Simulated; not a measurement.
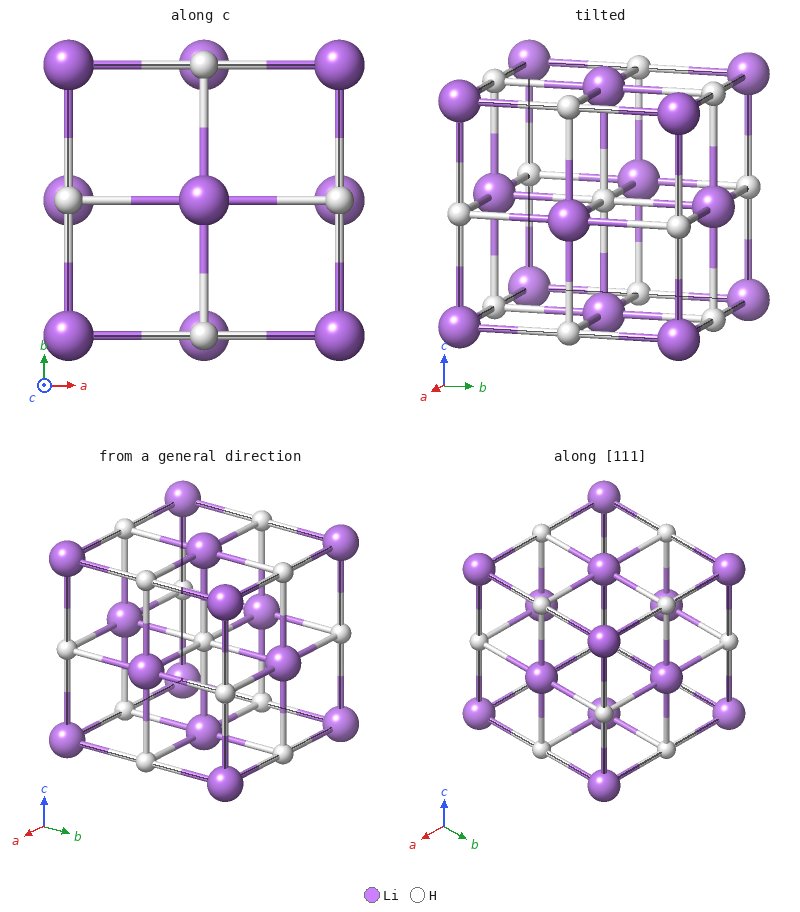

A ball-and-stick rendering, viewed along the c axis, slightly off an axis, from a general direction and along [111]. The parallelepiped is the conventional unit cell.

Bonds shown: H–Li up to 2.17 Å (cut-off distances).

> Which compound is drawn?

LiH. The cell holds 4 Li, 4 H, counting shared atoms by their share.

> What are the crystal system and the lattice centring?

Face-centred cubic.

> Give the space group.

Fm-3m (No. 225), with Li on 4a and H on 4b.

> Which atoms are bonded to H?

Each H has six Li in an octahedral arrangement.

> Describe the connectivity.

The bonds build a three-dimensional framework.

The cell started as a structure as deposited in the Crystallography Open Database. The cell was then strained or its atoms displaced on purpose. A calculation with the program used it as input.

The PBEsol single point behind this (2 atoms in its input) needed 1.2 s of wall time on one thread (processor not recorded). Command: `dft run input.yaml --threads 1 --pin off --max-ram 1331MiB --backend cpu --events-out ev --progress --plain --runs-dir out`. The program was a development build.
